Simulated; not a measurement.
TiB2: several calculations on one system

**1. A change**

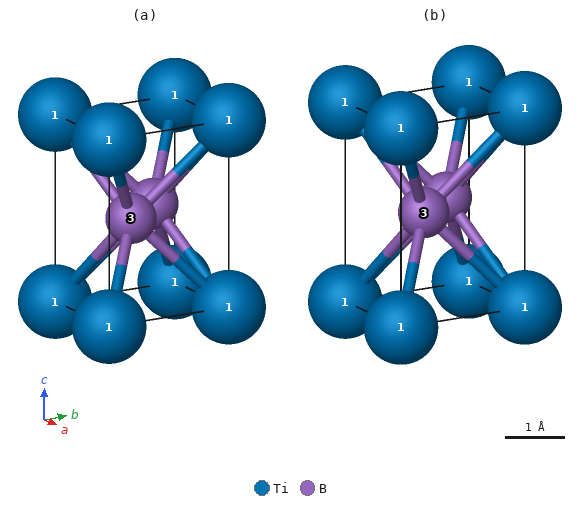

Left: a symmetric starting cell of TiB2. Right: the same structure after one change, at the same scale. The picture is a ball-and-stick view of the cell of the calculation, seen slightly off an axis.

Level of theory: DFT PBEsol, scalar-relativistic, plane waves, PAW. Set-up: plane-wave cutoff 420 eV; k-point mesh 15 × 15 × 14; occupations gaussian; smearing width 0.1 eV; no spin polarisation.

> Which change leads from the left to the right?

The cell is strained by +6.5 % along c and +3.5 % across it (volume +14.1 %), the atoms keeping their fractional coordinates. No relaxation follows. The starting cell wasn't computed here and needn't be at equilibrium, so pressure and forces aren't due to the change alone.

> What does the change do?

Near-neighbour distances before and after: B–Ti 2.380 → 2.496 Å, B–B 1.749 → 1.810 Å. The space group stays P6/mmm (No. 191). The pressure is −29.3 GPa (not all of it need come from the change, since the unchanged cell can be under pressure at this level too). The principal stresses (compression positive) are −32.7 GPa along c and −27.5 GPa across it. All forces vanish by symmetry.

**2. A change**

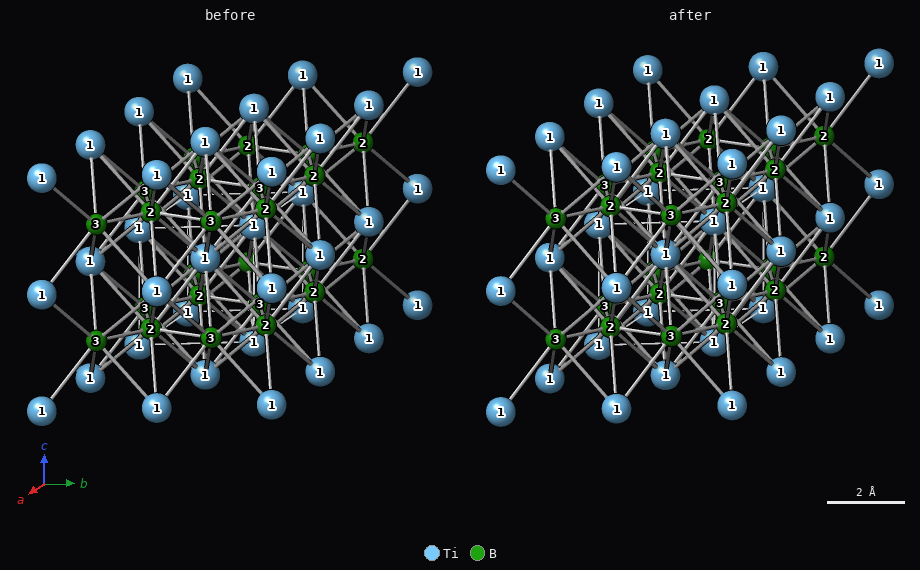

Left: a symmetric starting cell of TiB$_{2}$. Right: the same structure after one change, at the same scale. Style: ball-and-stick. Shown: the cell of the calculation, repeated 3 × 2 × 2 with one cell outlined, from a free direction.

Method: DFT PBEsol, scalar-relativistic, plane waves, PAW. (plane-wave cutoff 420 eV; k-point mesh 15 × 15 × 14; occupations gaussian; smearing width 0.1 eV; no spin polarisation)

What was changed?

Answer. The cell is strained by +3.7 % along c and +0.7 % across it (volume +5.1 %), the atoms keeping their fractional coordinates. No relaxation follows. The starting cell wasn't computed here and needn't be at equilibrium, so pressure and forces aren't due to the change alone.

And its effect?

Answer. The pressure is −15.2 GPa (not all of it need come from the change, since the unchanged cell can be under pressure at this level too). The principal stresses (compression positive) are −22.5 GPa along c and −11.6 GPa across it. All forces vanish by symmetry. Among the bonded contacts that change: B–Ti 2.380 → 2.430 Å, B–B 1.749 → 1.761 Å. The space group stays P6/mmm (No. 191).

**3. Distortion**

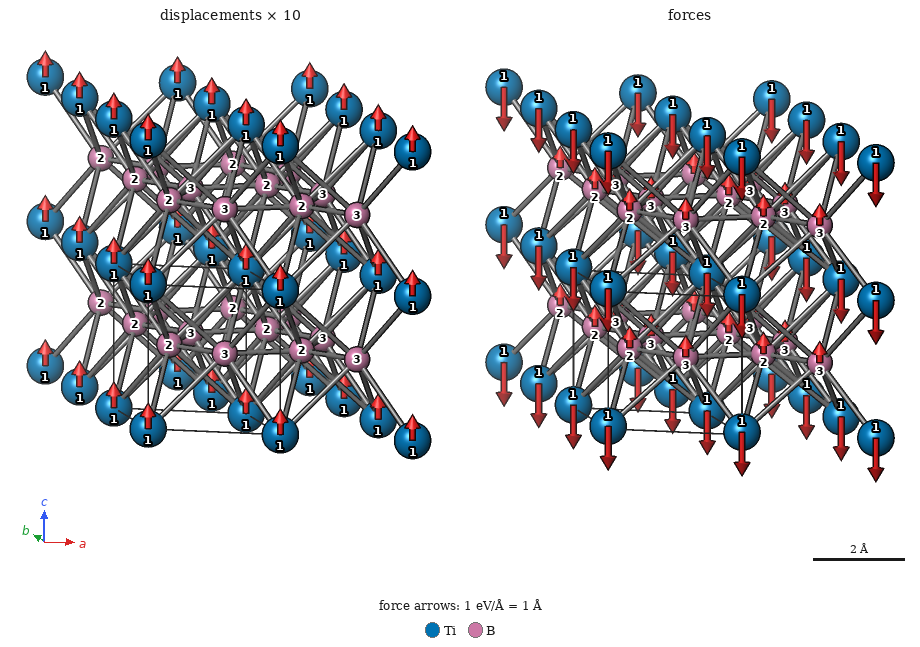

Left: a symmetric starting cell of TiB$_{2}$, with red arrows for the displacements applied to it (without the part that the change of the cell carries along). Right: the displaced structure with the computed forces. Besides, the cell is strained by −4.7 % along c and +1.3 % across it (volume −2.3 %). Style: ball-and-stick. Shown: the cell of the calculation, repeated 2 × 3 × 2 with one cell outlined, slightly off an axis.

All numbers below come from an electronic-structure code, DFT PBEsol, scalar-relativistic, plane waves, PAW. Settings: plane-wave cutoff 420 eV; k-point mesh 15 × 15 × 14; occupations gaussian; smearing width 0.1 eV; no spin polarisation.

Q: Describe the distortion and the response.

A: A single atom, Ti1, is moved by 0.06 Å along +c. No relaxation follows. The starting cell wasn't computed here and needn't be at equilibrium, so pressure and forces aren't due to the change alone. Some distances before and after: B–Ti 2.380 → 2.306 to 2.385 Å, B–B 1.749 → 1.771 Å. The space group (tolerance 0.01 Å) goes from P6/mmm (No. 191) to P6mm (No. 183). The pressure is −0.4 GPa (not all of it need come from the change, since the unchanged cell can be under pressure at this level too). The principal stresses (compression positive) are 13.8 GPa along c and −7.5 GPa across it. The largest force is 1 eV/Å, on Ti1, along −c. The forces mostly point back along the displacements (cosine −0.82).

**4. Distortion**

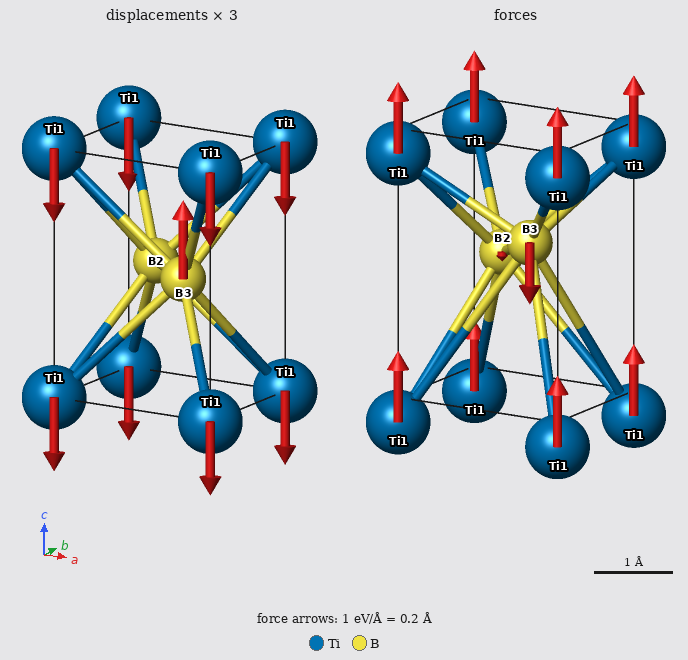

Left: a symmetric starting cell of TiB₂, with red arrows for the displacements applied to it (without the part that the change of the cell carries along). Right: the displaced structure with the computed forces. Besides, the cell is strained by +8.1 % along c and +2.0 % across it (volume +12.5 %). A ball-and-stick model of the cell of the calculation, seen slightly off an axis.

All numbers below come from DFT PBEsol, scalar-relativistic, plane waves, PAW. Settings: plane-wave cutoff 420 eV; k-point mesh 15 × 15 × 10; occupations gaussian; smearing width 0.1 eV; no spin polarisation.

Q: How do the forces relate to the distortion?

A: Atoms are displaced by up to 0.34 Å (root mean square over those that move 0.27 Å) relative to the cell: B3 0.34 Å along +c, Ti1 0.32 Å along −c. No relaxation follows. The starting cell wasn't computed here and needn't be at equilibrium, so pressure and forces aren't due to the change alone. The pressure is −4.5 GPa (not all of it need come from the change, since the unchanged cell can be under pressure at this level too). The principal stresses (compression positive) are −10.8 GPa along c and −1.4 GPa across it. The largest force is 4.6 eV/Å, on Ti1, along +c. The forces point straight back along the displacements (cosine −0.98). Among the bonded contacts that change: B–Ti 2.380 → 2.088 to 2.995 Å, B–B 1.749 → 1.821 Å. The space group (tolerance 0.01 Å) goes from P6/mmm (No. 191) to P3m1 (No. 156).

Time and hardware: 4 timed runs behind this (PBEsol single point; inputs of 3 atoms) took 9.4 to 16 s of wall time each, on one thread (processor not recorded). Launch command: `dft run input.yaml --threads 1 --pin off --max-ram 1331MiB --backend cpu --events-out ev --progress --plain --runs-dir out`. The program was a development build.
